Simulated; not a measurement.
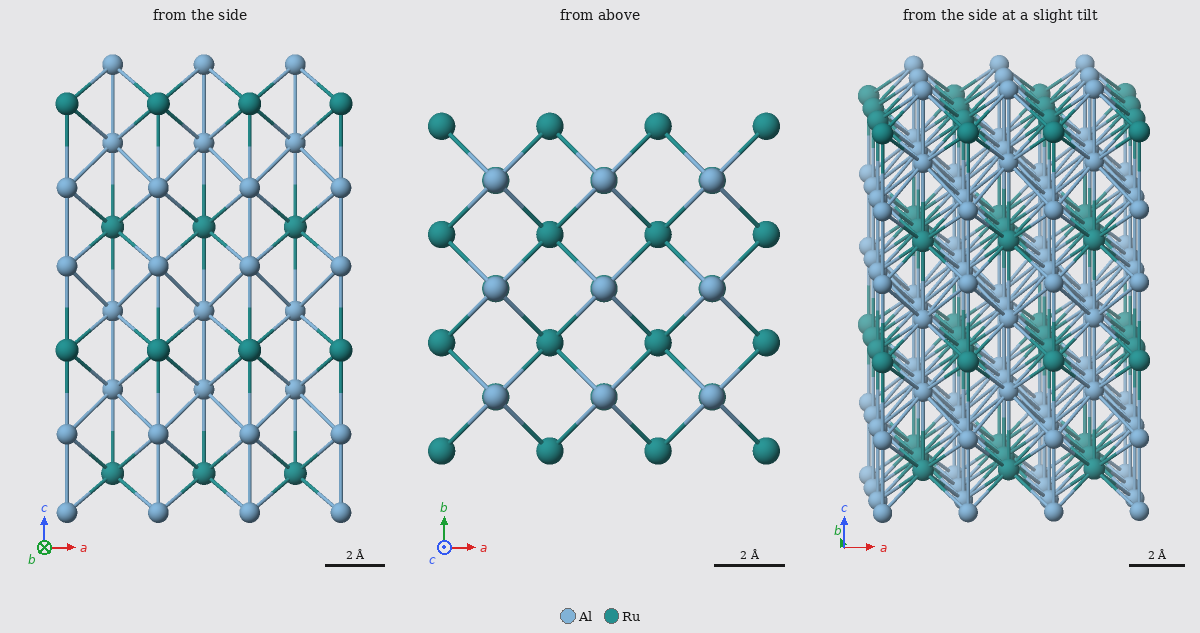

A ball-and-stick picture of a periodic slab, seen from the side, from above and from the side at a slight tilt. The surface normal points up in side views; the vacuum is left out. 3×3 cells are drawn in the plane, with atoms at the edges repeated.

The cell holds 8 Al, 4 Ru.

> What is exposed at the top and at the bottom?

The top face ends in Al, the bottom face in Al. The two faces are alike.

> Give the thickness from the bottom atom to the top atom.

About 15 Å from the lowest to the highest atom.

> Give the sequence of planes from the top.

Twelve planes: Al / Ru / Al / Al / Ru / Al / Al / Ru / Al / Al / Ru / Al.

The structure was taken from a structure listed in the Materials Project. The crystal was then opened or pressed together across a cut. It was the input of a calculation with the program.

Run time: the PBEsol single point behind this (12 atoms in its input) needed 21 s on 2 threads of Intel Xeon Platinum 8488C (Sapphire Rapids), with a peak memory of 0.92 GiB. The host was shared with other jobs. The program was a development build.
